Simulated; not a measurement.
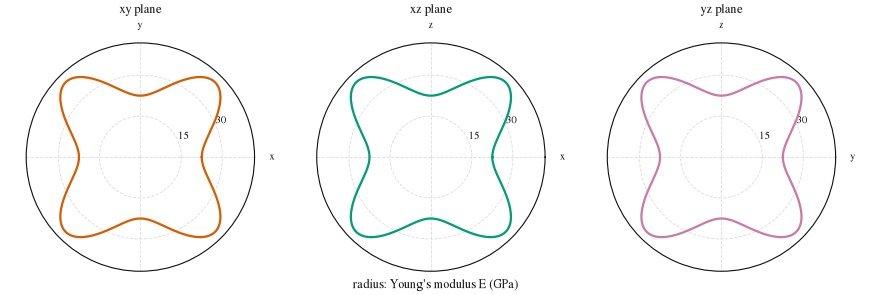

The plot gives the computed Young's modulus as a function of direction in the xy, xz and yz planes.

How it was computed, with an electronic-structure code: plane-wave DFT, no spin polarisation; elastic constants in Voigt order on the axes of the given cell. Level: PBEsol.

> For which of these solids was it computed?
A. ZnS, F-43m (No. 216), 19.7 Å³/atom
B. CdTe, F-43m (No. 216), 32.9 Å³/atom
C. HfS₂, P-3m1 (No. 164), 23.2 Å³/atom

B, CdTe: E along x, y, z: 22.5, 22.5, 22.5 GPa. The others give: HfS₂, E along x, y, z: 124, 124, 8.6 GPa; ZnS, E along x, y, z: 58.8, 58.8, 58.8 GPa.

Cost: 3 timed runs behind this (PBEsol elastic-constant) took 4.7 to 39 s of wall time each, on 2 threads of Arm Neoverse V1 or Intel Xeon Platinum 8488C (Sapphire Rapids). Shared hosts; development build.
